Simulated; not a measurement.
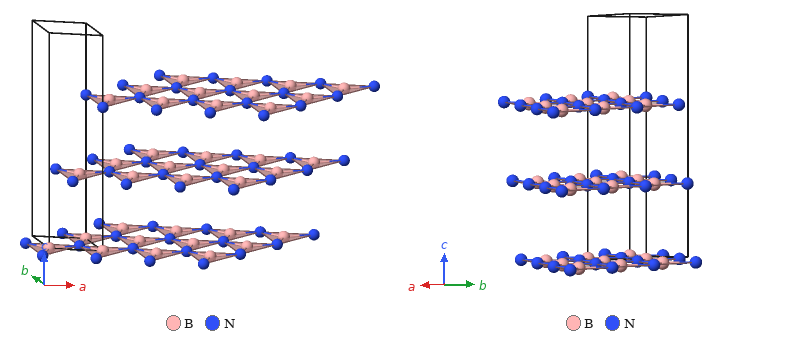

Polyhedra are drawn about B (bonds: B–N below 1.6 Å); other atoms are plain spheres. Two views of the same piece.

The compound is BN (space group R3m, No. 160), taken as the input geometry of an electronic-structure calculation (not necessarily at equilibrium).

What figure surrounds each B atom, and what does it share with the other drawn polyhedra?

B: BN3 triangle, sharing corners with six neighbours.

How do these polyhedra hang together as a whole?

They form layers of corner-sharing triangles parallel to (001).

How far apart are the centres of linked polyhedra?

Centre to centre across a shared corner: 2.50 Å.

Run time: the r2SCAN single point behind this (2 atoms in its input) took 8.9 s (wall time) on one thread (processor not recorded). The program was a development build.
